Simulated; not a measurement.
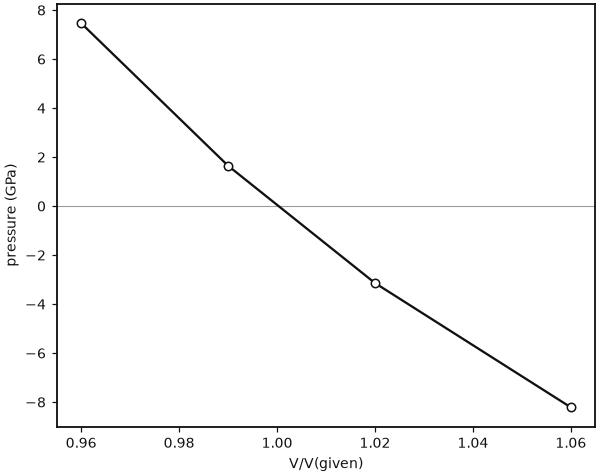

The plot gives the computed pressure against V/V(given).

Method: periodic Kohn-Sham DFT of a crystal at fixed atoms, scaled to the stated factor times the given cell; pressure positive in compression, energy less spherical unpolarised free atoms. Level: PBEsol, no spin-orbit coupling.

Q: For which of these solids was it computed?
A. LaPb₃, Pm-3m (No. 221), 29.5 Å³/atom
B. TlPd₃, I4/mmm (No. 139), 16.1 Å³/atom
C. NaHg₂, P6/mmm (No. 191), 23.6 Å³/atom

A: B, TlPd₃: pressure from −8.2 GPa to 7.5 GPa. The others give: LaPb₃, pressure from −2.686 GPa to 2.866 GPa; NaHg₂, pressure from −1.204 GPa to 2.178 GPa.

For LaPb₃, limits of the calculation: PAW files made with PBE; field gradient without spin-orbit coupling on heavy atoms; no gap: field gradients move with the k mesh; no spin-orbit coupling on heavy atoms.

For NaHg₂, limits of the calculation: PAW files made with PBE; field gradient without spin-orbit coupling on heavy atoms; no gap: field gradients move with the k mesh; no spin-orbit coupling on heavy atoms; the atomic fractions, and in a volume scan the shape, are frozen while scaling, which makes layered, chain and framework solids too stiff.

For TlPd₃, limits of the calculation: PAW files made with PBE; field gradient without spin-orbit coupling on heavy atoms; no gap: field gradients move with the k mesh; no spin-orbit coupling on heavy atoms; the atomic fractions, and in a volume scan the shape, are frozen while scaling, which makes layered, chain and framework solids too stiff.

Run times: 14 timed runs behind this (inputs of 3 to 4 atoms) took 7.8 to 29 s of wall time each (median 9.2 s), on one thread of Arm Neoverse V1. Launch command: `dft run input.yaml --threads 1 --pin off --max-ram 4096MiB --backend cpu --events-out ev --progress --plain --runs-dir out`. The hosts were shared, so the times are rough. The program was a development build.
